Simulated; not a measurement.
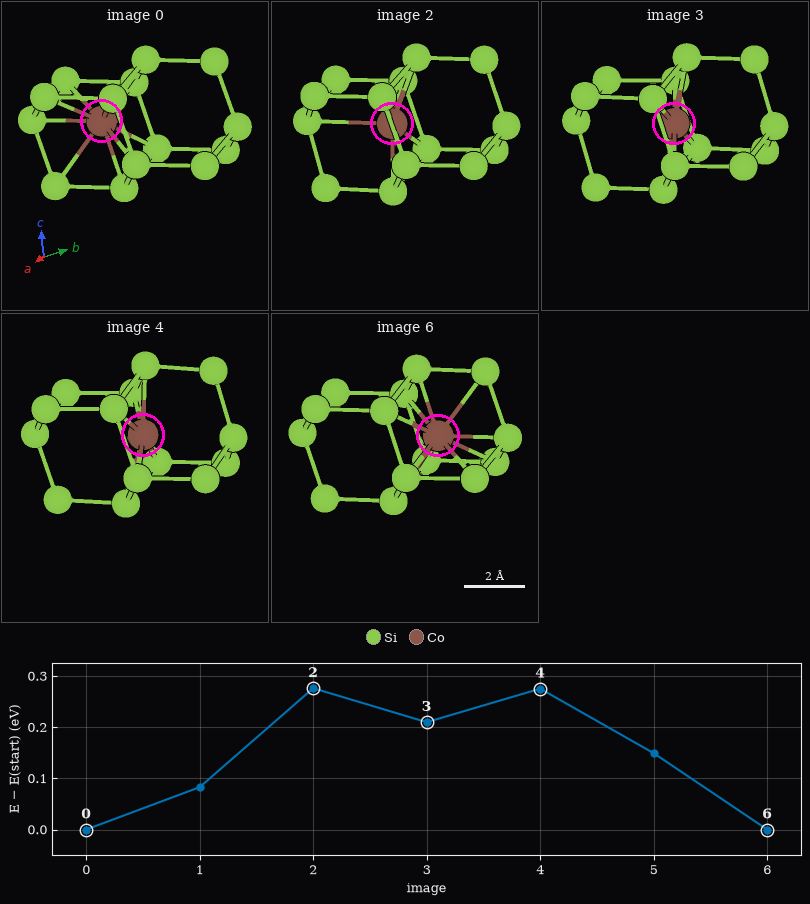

A search for the minimum-energy path of a defect cell of composition CoSi16 (17 atoms in the cell) by the nudged elastic band. Images are numbered from 0 (start) to 6 (end). The picture is a ball-and-stick view of the atoms within 4.1 Å of the middle of the path, seen slightly off an axis. The moving atom is ringed, with any periodic copies. Bonds to atoms that aren't drawn are left out.

Computed with DFT r2SCAN, scalar-relativistic, plane waves, PAW. Run with plane-wave cutoff 500 eV; k-point mesh 2 × 2 × 2; Gaussian smearing 0.02 eV; spin collinear; 5 movable images; climbing image.

**Read off the barrier and say what moves.**

The barrier is about 0.276 eV in both directions, with image 2 at the top; the ends have the same energy. The profile has 2 maxima (images 2, 4) with a dip at image 3 (+0.210 eV), so the process runs in steps. The path has more than one stage, and so few images may leave a stage unresolved. The Co atom travels furthest, 2.29 Å from end to end, along [−1 3 −1], on a straight line. At the highest image its nearest neighbour (Si) is 2.28 Å away, against 2.38 Å at the start, and the surrounding atoms stand up to 0.17 Å off the mean of their end positions. The band converged in 30 iterations. The largest component of the band force went from 1.1 to 0.03 eV/Å. The climbing image converged on the top of the path. Its curvatures weren't checked.

Limits of the set-up: the k-point mesh may be coarse for a cell with partly filled bands; the periodic images lie only 7.7 Å apart, so the values are limited by the cell's size.

The run took 88 min on 8 threads of Intel(R) Xeon(R) 6975P-C (Granite Rapids), on a shared host, peak memory 5.1 GiB.
